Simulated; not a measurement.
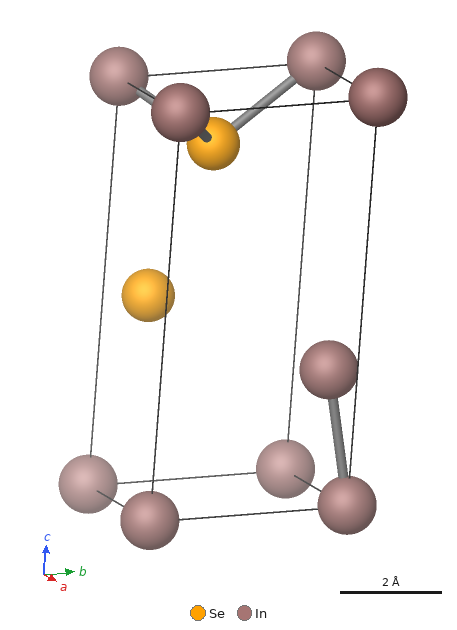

The crystal in a ball-and-stick representation, seen slightly off an axis. One cell (the run's own, in a reduced setting) is outlined, and atoms on its boundary appear in each equivalent place.

Level of theory and settings: DFT, PAW plane waves, r2SCAN, a 500 eV plane-wave basis, k-points about 0.30 Å⁻¹ apart, Fermi-Dirac smearing of 0.1 eV, no spin polarisation.

Q: What does a Bader analysis give?

A: In +0.77 e; Se -0.77 e.

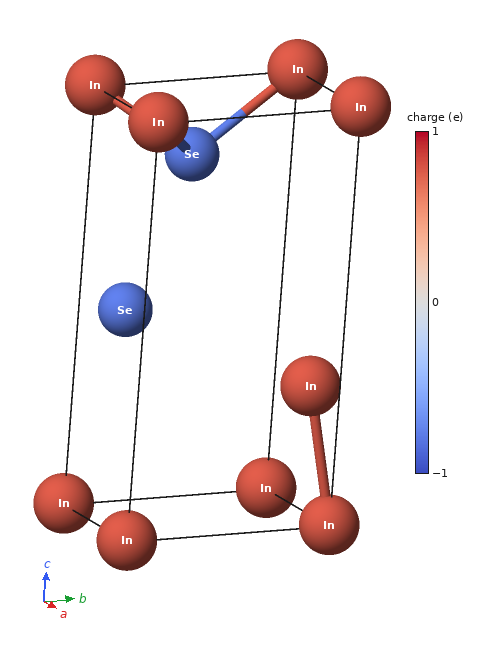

The atoms coloured by those charges.

It derives from a structure as deposited in the Crystallography Open Database, scaled to 104.6 % of the listed volume. The atoms were relaxed in a fixed cell with DFT, PAW plane waves, r2SCAN.

Time and hardware: the run behind this (4 atoms in its input) took 5 min of wall time on 2 threads of Arm Neoverse N1, with a peak memory of 2.1 GiB. The host was shared, and the program was a development build.
